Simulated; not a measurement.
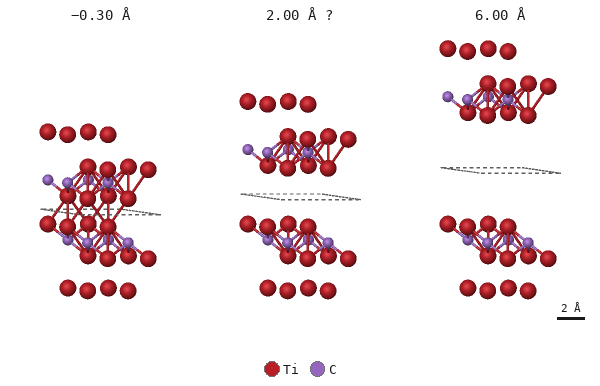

A scan of solid Ti₂C (R-3m): the crystal is pulled apart rigidly along the normal of the (0 0 1) plane of the conventional cell, at a cut between a plane of Ti below and one of Ti above, 2.51 Å apart. One cut stands in each cell, which starts 14.3 Å high; nothing is relaxed, and the dashed outline marks the cut. A ball-and-stick model of the layers on both sides of the cut, seen from the side, nearly along the cut plane.

All numbers below come from DFT PBEsol, scalar-relativistic, plane waves, PAW. Settings: plane-wave cutoff 420 eV; k-point mesh 17 × 17 × 4; occupations gaussian; smearing width 0.15 eV; no spin polarisation. Energies (free energies at the smearing named) are counted from the relaxed crystal.

```
opening (Å)  ΔE per area (J/m²)
      −0.30               0.293
      −0.15               0.067
       0.00               0.000
       0.25               0.143
       0.50               0.493
       0.75               0.949
       1.00               1.442
       1.50               2.352
       2.00                   ?
       3.00               3.737
       4.50               3.914
       6.00               3.925
```

> One row is withheld. What is its energy?

A straight line between the two neighbours gives 2.814 J/m². A cubic through the four nearest rows (1.00, 1.50, 3.00, 4.50) gives, with Lagrange weights, (−0.3571)(1.442) + (1.1111)(2.352) + (0.2778)(3.737) + (−0.0317)(3.914) = 3.012 J/m². The calculation gives 3.038 J/m², so the cubic is 0.026 J/m² too low and the straight line 0.224 J/m² too low, as the curve bends downwards here.

The whole profile:

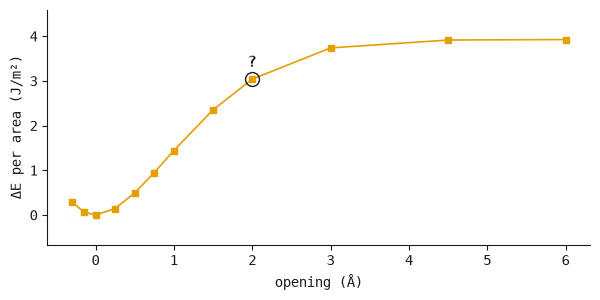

Limits of the set-up: without a dispersion correction the spacing of layers or molecules that only dispersion holds together is unreliable.

Time and hardware: 12 of the runs behind this (PBEsol single point; inputs of 9 atoms) took 17 to 24 s of wall time each (median 19 s), on 2 threads of Arm Neoverse V2. Launch command: `dft run input.yaml --threads 2 --pin off --max-ram 5120MiB --backend cpu --events-out ev --progress --plain --runs-dir out`. The hosts were shared, and the program was a development build.
